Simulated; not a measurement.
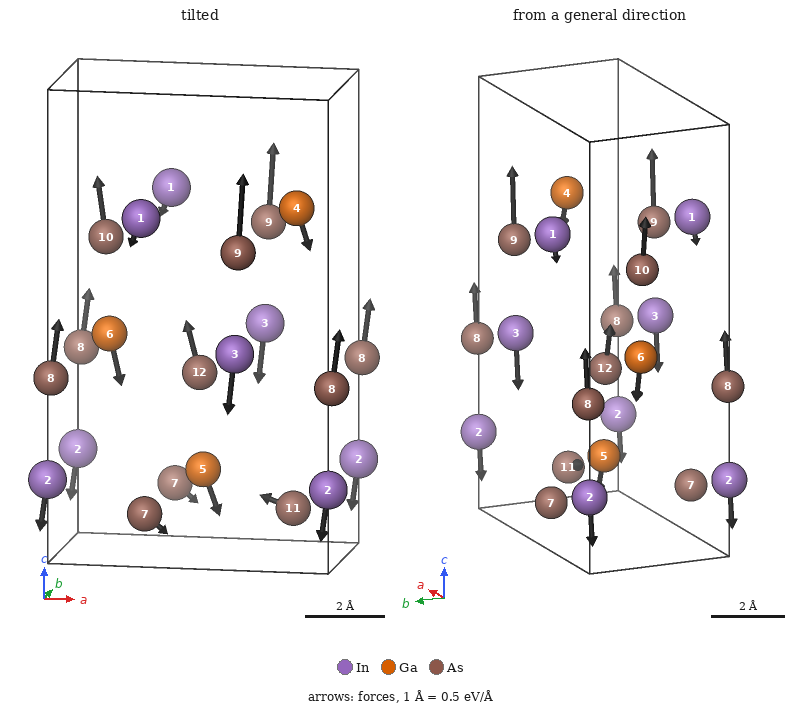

An orthographic spheres-only view of the structure, slightly off an axis and from a general direction. Atoms at the boundary of the simulation cell (the box) are drawn once for each face, edge or corner they touch. The arrows are the computed forces on the atoms.

System: InGaAs$_{2}$. Electronic-structure method: DFT PBEsol, scalar-relativistic, plane waves, PAW. Parameters: plane waves to 420 eV, a 7×11×5 mesh of k-points, Gaussian smearing of 0.15 eV, no spin polarisation.

Question: Would an optimiser stop at this geometry?

Answer: No. The atoms still feel forces of up to about 0.83 eV/Å, far above a usual threshold of 0.01 to 0.03 eV/Å.

Question: Which atom is furthest from force balance?

Answer: As9, about 0.83 eV/Å.

The cell started as a structure listed in the Materials Project. The crystal was then opened or pressed together across a cut. A calculation with the program used it as input.

Cost: the PBEsol single point behind this (12 atoms in its input) took 6.6 min of wall time on 2 threads of Intel Xeon at 2.5 GHz (Skylake/Cascade Lake), with a peak memory of 2.7 GiB. The host was shared, so the time is rough. The program was a development build.
